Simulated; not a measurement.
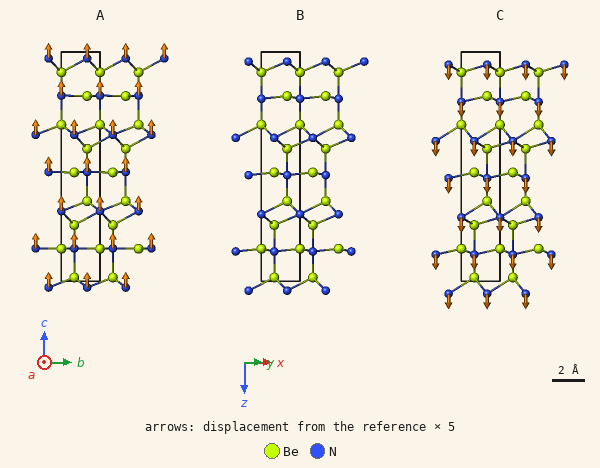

A scan of solid Be$_{3}$N$_{2}$ (R3m): the whole N sublattice is shifted rigidly, along Cartesian [0 0 1], all else fixed. Style: ball-and-stick. Shown: the conventional cell (3 times the calculation's cell), repeated 2 × 2 × 1 with one cell outlined, along the a axis. Orange arrows: displacements from the reference. Lengths and directions refer to the drawn axes.

The calculation used DFT LDA, scalar-relativistic, plane waves, PAW. Set-up: plane-wave cutoff 420 eV; k-point mesh 9 × 9 × 9; occupations gaussian; smearing width 0.05 eV; no spin polarisation. Energies (free energies at the smearing named) are counted from the cell as listed in its source, which wasn't relaxed.

> Rank the frames from lowest to highest energy.

Lowest first: B (the displacement 0.00 Å, 0 meV/cell), A (the displacement −0.20 Å, 443 meV/cell), C (the displacement 0.20 Å, 463 meV/cell). Over the whole scan: of the computed points the lowest is at the displacement 0.00 Å, 0 meV/cell. A fit over the points gives a curvature at zero of about 21 eV/Å² per cell. The well is nearly symmetric. At the highest point the shortest interatomic distance is 1.46 Å, against 1.65 Å in the reference. The distortion keeps the space group R3m.

Run times: 10 of the runs behind this (LDA single point; inputs of 5 atoms) needed 6.3 to 6.6 s of wall time each (median 6.5 s), on one thread (processor not recorded). Launch command: `dft run input.yaml --threads 1 --pin off --max-ram 1228MiB --backend cpu --events-out ev --progress --plain --runs-dir out`. The program was a development build.
